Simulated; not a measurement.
**Phonon calculation, with input and output: AlNi**

- system: AlNi (2 atoms in the cell)
- method: DFT PBE, scalar-relativistic, plane waves, PAW, no spin polarisation

The structure derives from a Materials Project entry. It belongs to a series of runs on one base structure; here: response run with phoccferm0.05.

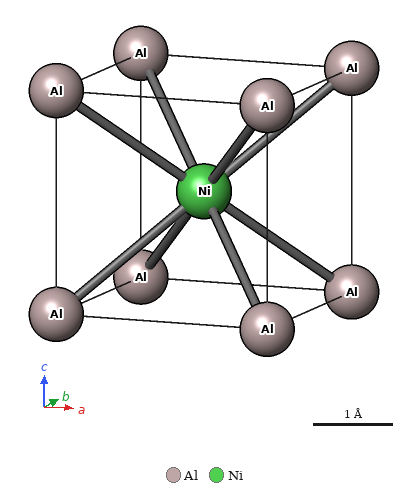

*The structure (ball-and-stick view of the cell of the calculation, seen slightly off an axis).*

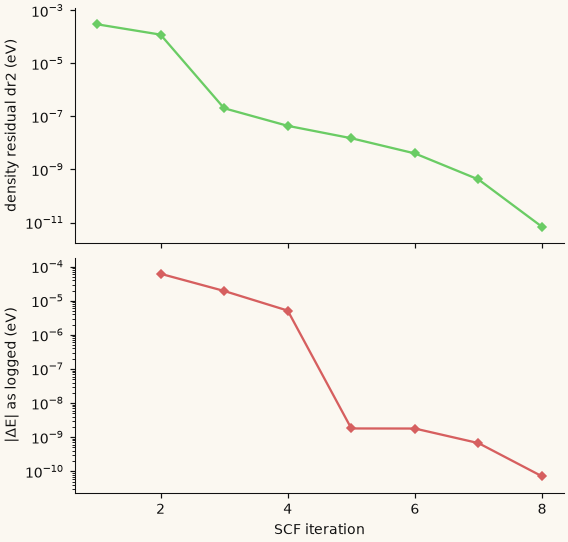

*Convergence of the self-consistent field: density residual dr2 and size of the energy change against the SCF iteration.*

The residual falls at every step.

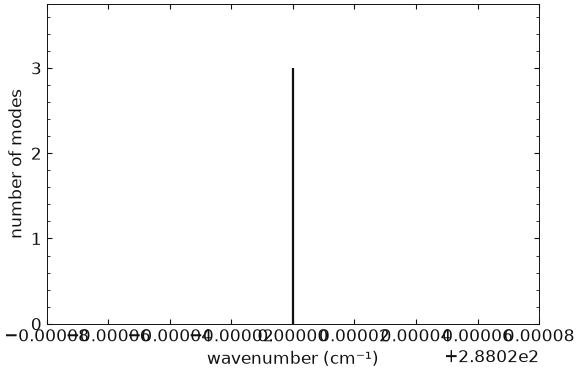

*Optical phonons at the zone centre (no LO–TO term); neighbouring modes closer than 3 cm⁻¹ are counted in one stick.*

3 modes from 288 to 288 cm⁻¹, none imaginary.

The input and output of the run follow.

## Input
```yaml
crystal:
  lattice:
    - [2.0460877279, -2.0460877279, 0.0]
    - [2.0460877279, 2.0460877279, 0.0]
    - [0.0, 0.0, 2.8954166572]
  atoms:
    - { symbol: Al, position: [0.0, 0.0, 0.0] }
    - { symbol: Ni, position: [0.5, 0.5, 0.5] }
basis:
  ecutwfc: 420
kpoints:
  mp_grid: { grid: [16, 16, 14] }
hamiltonian:
  xc: pbe
scf:
  occupations: { method: fermi_dirac, width: 0.05 }
output:
  eigenvalues: true
phonons:
  method: dfpt
```

Launch command:
```bash
dft run input.yaml --threads 1 --pin off --max-ram 3072MiB --backend cpu --events-out ev --progress --plain --runs-dir out
```

## What the program printed
```
zone centre: on kpoints.mp_grid the ground state, and the responses unless they are solved on pairs of k-points, stand on 584 of the mesh's 3584 k-points, reduced under 8 symmetry operations, with k and −k counted as one. Each operation leaves every solved displacement unchanged or reverses it
Engine: dft, x86_64-unknown-linux-gnu
Pseudopotentials: kind: paw
Pseudopotential: Al, paw, valence charge 3, recommended cutoff 420 eV (normal), Al.paw
Pseudopotential: Ni, paw, valence charge 18, recommended cutoff 420 eV (normal), Ni.paw
Functional definition: PBE
  parameter kappa = 0.804
  parameter beta = 0.06672455060314922
  exchange = pbe_x(kappa = kappa, mu = beta*pi^2/3)
  correlation = pbe_c(beta = beta)
Crystal: 2 atoms, lattice volume = 24.243 Å³
Basis set: ecut = 420 eV, 461 PW (Γ), exchange–correlation on 40×40×40 points (8 copies of the dense FFT grid, shifted against one another)
Bands: 15, of which v1, the nominal top of the filled ones, is band 11 counted from 1 (10 counted from 0)
Symmetry: 16 space group operations
k-points: 584 of 3584 (irreducible under 8 space group operations)
Non-local potential: Al, projectors of the file, l = 0: 2, l = 1: 2, l = 2: 1
Non-local potential: Ni, projectors of the file, l = 0: 3, l = 1: 2, l = 2: 3, l = 3: 1
PAW form: soft (Blöchl's): semilocal exchange-correlation on the pseudo side does not see the compensation charge
PAW one-centre angular grid: Al, 110 points (default); XC on 64 Gauss nodes
PAW one-centre angular grid: Ni, 590 points (default); XC on 64 Gauss nodes
Initial density: superposition of atomic densities (neutral atoms: chi_scale 0, normalization atom), corrected by the library's trained network
Initial wavefunctions: pseudopotential atomic-orbital guess
Functional: x = pbe(κ = 0.804, μ = 0.2195149727645171), c = pbe(β = 0.06672455060314922)
SCF iter   1: F=—  HF=-6378.534188 eV  |F-HF|=—  |Δ(HF+E_count)|=         —  Δρ=1.50e-3  dr2=3.00e-4  ethr=1.77e-3  ⟨swp⟩=4.9  Hψ=40278  notcnv=0
preconditioner: auto → none  [metal: Δε(μ)=0.028 eV  Ē_g=9.523 eV  σ=0.050 eV  W_gap=0.14  n_scr=6 (ndim 8)  ℏωp=27.2 eV  f_vac=0.000  D(μ)=0.78/eV (n_scr^D=6)  sad-step TF]
SCF iter   2: F=—  HF=-6378.534250 eV  |F-HF|=—  |Δ(HF+E_count)|=   6.19e-5  Δρ=8.71e-4  dr2=1.22e-4  ethr=1.43e-6  ⟨swp⟩=2.0  Hψ=19283  notcnv=0
SCF iter   3: F=—  HF=-6378.534269 eV  |F-HF|=—  |Δ(HF+E_count)|=   1.94e-5  Δρ=4.69e-5  dr2=2.04e-7  ethr=5.83e-7  ⟨swp⟩=1.2  Hψ=9327  notcnv=0
SCF iter   4: F=—  HF=-6378.534275 eV  |F-HF|=—  |Δ(HF+E_count)|=   5.15e-6  Δρ=1.82e-5  dr2=4.43e-8  ethr=9.72e-10  ⟨swp⟩=2.2  Hψ=14626  notcnv=0
SCF iter   5: F=—  HF=-6378.534275 eV  |F-HF|=—  |Δ(HF+E_count)|=   1.80e-9  Δρ=1.14e-5  dr2=1.51e-8  ethr=2.11e-10  ⟨swp⟩=2.8  Hψ=14414  notcnv=0
SCF iter   6: F=—  HF=-6378.534275 eV  |F-HF|=—  |Δ(HF+E_count)|=   1.79e-9  Δρ=6.02e-6  dr2=4.03e-9  ethr=7.17e-11  ⟨swp⟩=1.0  Hψ=8674  notcnv=0
SCF iter   7: F=—  HF=-6378.534275 eV  |F-HF|=—  |Δ(HF+E_count)|=  6.69e-10  Δρ=1.94e-6  dr2=4.20e-10  ethr=1.92e-11  ⟨swp⟩=1.8  Hψ=10852  notcnv=0
SCF iter   8: F=-6378.534275 eV  HF=-6378.534275 eV  |F-HF|=6.37e-12  |Δ(HF+E_count)|=  7.09e-11  Δρ=2.55e-7  dr2=6.86e-12  ethr=1.00e-12  ⟨swp⟩=4.8  Hψ=40673  notcnv=0
SCF 1 converged in 8 iterations: F = -6378.534275 eV  dr2 = 6.86e-12
  greatest PAW one-centre occupation: 1.001 electrons in one spin orbital (limit 2), on the Ni atom at site 1 (counted from 0), in its partial waves of l = 1
DFPT response loops at Γ: preconditioner auto → Kerker (q_TF=auto, 2.664 Å⁻¹) (partly filled bands, converged f_vac=0.000); β = 1.00, the filter's whole step (`scf.mixing.beta` (0.50) is not read by the response loops under this deck's `scf.mixing.preconditioner`; to damp them name `kerker` or `kerker_dos`, under which they read `scf.mixing.beta`, and type it under 1.00, their step now; both keys bind the ground state too); Broyden in place of MSR1
SCF converged after 8 iterations
Free energy (F): -6378.534275 eV
Harris-Foulkes:  -6378.534275 eV  (|F-HF|=6.37e-12)
Internal energy: -6378.527686 eV  (E = F + TS)
E sigma→0 (E₀):  -6378.530980 eV
Entropy (-TS):   -0.006588 eV (-3.294 meV/atom)
Fermi energy:    13.744284 eV
--- Per-component energies (eV) ---
  E_band       = -340.292198
  E_kinetic    = 310.536018
  E_local      = -4465.925405  (includes V_loc(G=0)·N_el)
  E_nonlocal   = 647.771391
  E_hartree    = 1921.404689
  E_xc         = -126.051933
  E_vxc        = -140.329952  (∫ρ·V_xc dr)
  E_paw        = -2100.412656  (= ΣΔE_a)
  E_vpaw       = -535.153904  (= ΣTr[D̂ρ^β])
  E_aug_tail   = 0.000491  (compensation charges beyond the density's cutoff)
  E_ewald      = -2565.850281
  E_smearing   = -0.006588  (= −TS)
  E_closure    = -0.000000  (closes the sum)
  Σ components = -6378.534275   (vs F -6378.534275, Δ=0.00e0)
--- Band table (eV; the first three rows and the last of 584) ---
  k-point 0: bands = ["-89.5263", "-49.9293", "-49.9293", "-49.9262", "2.6881", "10.5822", "10.5839", "12.2493", "12.2496", "12.2496", "19.1577", "19.1798", "19.1798", "21.7910", "21.7955"]
  k-point 1: bands = ["-89.5262", "-49.9292", "-49.9292", "-49.9273", "2.7812", "10.5761", "10.6040", "12.2091", "12.2091", "12.2535", "18.1946", "19.3028", "19.3028", "21.8012", "22.6550"]
  k-point 2: bands = ["-89.5261", "-49.9303", "-49.9290", "-49.9290", "3.0590", "10.5280", "10.6658", "12.0999", "12.0999", "12.2656", "16.6151", "19.6602", "19.6602", "21.8181", "23.8867"]
  k-point 583: bands = ["-89.5224", "-49.9470", "-49.9470", "-49.9438", "9.7133", "9.7149", "9.7149", "12.7996", "12.8007", "15.7247", "15.7247", "15.7249", "17.3149", "18.1484", "18.1484"]
--- Phonons (Γ-DFPT): 4 representative perturbations + reference, on 584 of 3584 k-points (Σ response iterations 13) ---
  k mesh reduced under 8 symmetry operations, with k and −k counted as one. Each operation leaves every solved displacement unchanged or reverses it
  ASR residual: 1.800e-4 → 0.000e0 eV/Å²; symmetrization residual: 3.317e-6 eV/Å²
  ASR residual per site (eV/Å²): 1.50e-4 1.80e-4
  Γ frequencies (cm⁻¹): 0.00 0.00 0.00 287.89 287.89 288.28
  non-analytic LO–TO correction: not included (Born effective charges unavailable; polar crystals: no LO–TO splitting at Γ)
```

## Key numbers

```tsv
quantity	value
outcome	converged
space group (tolerance 0.01 Å)	Pm-3m (221)
electrons treated	21
free energy	−6378.5343 eV
Fermi energy	13.744 eV
gap on the k-point mesh	none (metallic)
hardware	1 thread of Intel Xeon @ 2.50GHz (Skylake/Cascade Lake), 189 GiB of memory available, shared host
wall time	2.6 min
peak memory	0.9 GiB
```

## Remarks

Results for this metal are sensitive to the k-point mesh. The run has no spin polarisation, so a magnetic state may lie lower.
